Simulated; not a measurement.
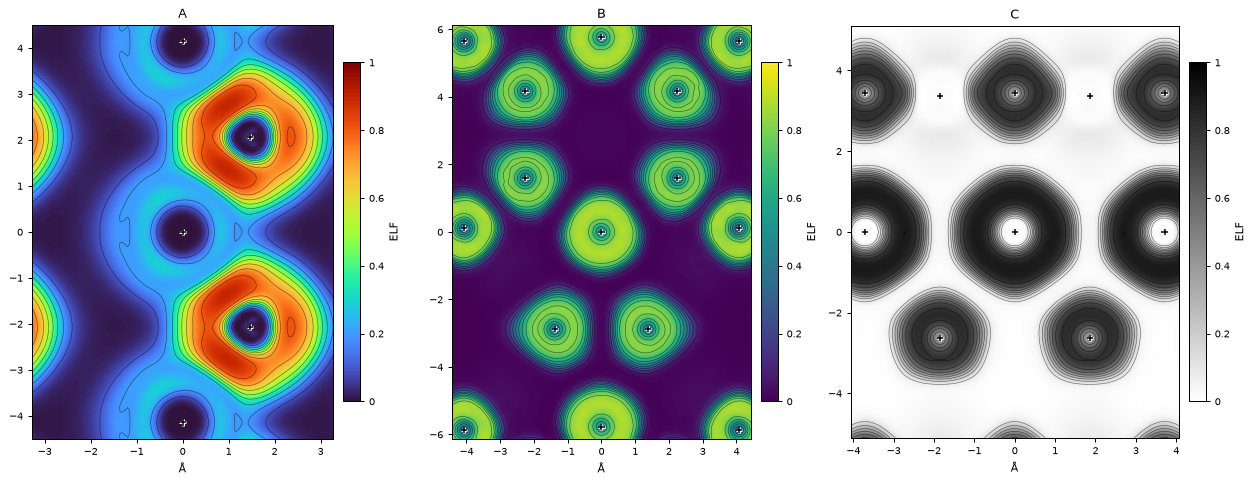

The electron localisation function of 3 systems, each on a plane through atoms (crosses mark nuclei in the plane).

The calculation used an electronic-structure code, DFT, PBE, plane-wave PAW, default files, scalar-relativistic.

System 1: KY$_{3}$F$_{10}$, the (11̄0) plane of the calculation cell. Space group Fm-3m; computed pressure about 3 GPa in this cell.

```
CELL_PARAMETERS angstrom
0.00000 5.77195 5.77195
5.77195 0.00000 5.77195
5.77195 5.77195 0.00000
ATOMIC_POSITIONS crystal
K 0.75000 0.75000 0.75000
K 0.25000 0.25000 0.25000
Y 0.24082 0.75918 0.75918
Y 0.75918 0.24082 0.75918
Y 0.75918 0.24082 0.24082
Y 0.24082 0.75918 0.24082
Y 0.75918 0.75918 0.24082
Y 0.24082 0.24082 0.75918
F 0.88790 0.88790 0.88790
F 0.66370 0.11210 0.11210
F 0.88790 0.88790 0.33630
F 0.11210 0.66370 0.11210
F 0.33630 0.88790 0.88790
F 0.11210 0.11210 0.11210
F 0.88790 0.33630 0.88790
F 0.11210 0.11210 0.66370
F 0.83180 0.50000 0.50000
F 0.83180 0.50000 0.16820
F 0.50000 0.83180 0.16820
F 0.50000 0.83180 0.50000
F 0.16820 0.50000 0.50000
F 0.50000 0.16820 0.50000
F 0.50000 0.16820 0.83180
F 0.16820 0.50000 0.83180
F 0.16820 0.83180 0.50000
F 0.50000 0.50000 0.83180
F 0.50000 0.50000 0.16820
F 0.83180 0.16820 0.50000
```

System 2: CsAlF$_{4}$, the (11̄0) plane of the conventional cell. Space group P-62m; not relaxed (largest force 0.4 eV/Å); computed pressure about 3 GPa in this cell.

```
Cs Al F
1.0
     9.50000    0.00000    0.00000
    -4.75000    8.22724    0.00000
     0.00000    0.00000    3.71300
Cs Al F
3 3 12
Cartesian
  5.4093 0.0000 1.8565
  2.0454 3.5427 1.8565
  -2.7047 4.6846 1.8565
  2.0425 0.0000 0.0000
  3.7288 6.4584 0.0000
  -1.0213 1.7689 0.0000
  3.2381 1.2876 0.0000
  4.2460 4.7792 0.0000
  6.7659 2.1605 0.0000
  -0.5040 3.4480 0.0000
  2.0159 6.0668 0.0000
  -1.5119 6.9397 0.0000
  1.9646 0.0000 1.8565
  3.7677 6.5258 1.8565
  -0.9823 1.7014 1.8565
  8.0351 0.0000 0.0000
  0.7325 1.2686 0.0000
  -4.0176 6.9586 0.0000
```

System 3: InP, the (101) plane of the conventional cell. Space group F-43m; computed pressure about 3 GPa in this cell.

```yaml
crystal:
  lattice:
    - [5.86100, 0.00000, 0.00000]
    - [0.00000, 0.00000, -5.86100]
    - [0.00000, 5.86100, 0.00000]
  atoms:
    - { symbol: In, position: [0.50000, 0.50000, 0.00000] }
    - { symbol: In, position: [0.00000, 0.50000, 0.50000] }
    - { symbol: In, position: [0.00000, 0.00000, 0.00000] }
    - { symbol: In, position: [0.50000, 0.00000, 0.50000] }
    - { symbol: P, position: [0.25000, 0.75000, 0.25000] }
    - { symbol: P, position: [0.75000, 0.75000, 0.75000] }
    - { symbol: P, position: [0.75000, 0.25000, 0.25000] }
    - { symbol: P, position: [0.25000, 0.25000, 0.75000] }
```

Q: Match each panel to its system.

A: Panel A is system 3, InP: the plane holds In and P. In–P (2.54 Å): the ELF peaks at about 0.90 in the valence shell of P, 0.9 Å from its nucleus, and is about 0.55 at the midpoint. Panel B is system 1, KY$_{3}$F$_{10}$: the plane holds K, Y and F. K–F (2.76 Å): the ELF is about 0 at the midpoint; a largely ionic contact. Panel C is system 2, CsAlF$_{4}$: the plane holds Cs, Al and F.

Time and hardware: 3 timed runs behind this (inputs of 2 to 28 atoms) took 4.8 to 41 s of wall time each, on one thread of various AMD EPYC and Intel Xeon processors. Launch command of the longest: `dft run input.yaml --threads 1 --pin off --max-ram 3072MiB --backend cpu --events-out ev --progress --plain --runs-dir out`. The hosts were shared, so the times are rough. The program was a development build.
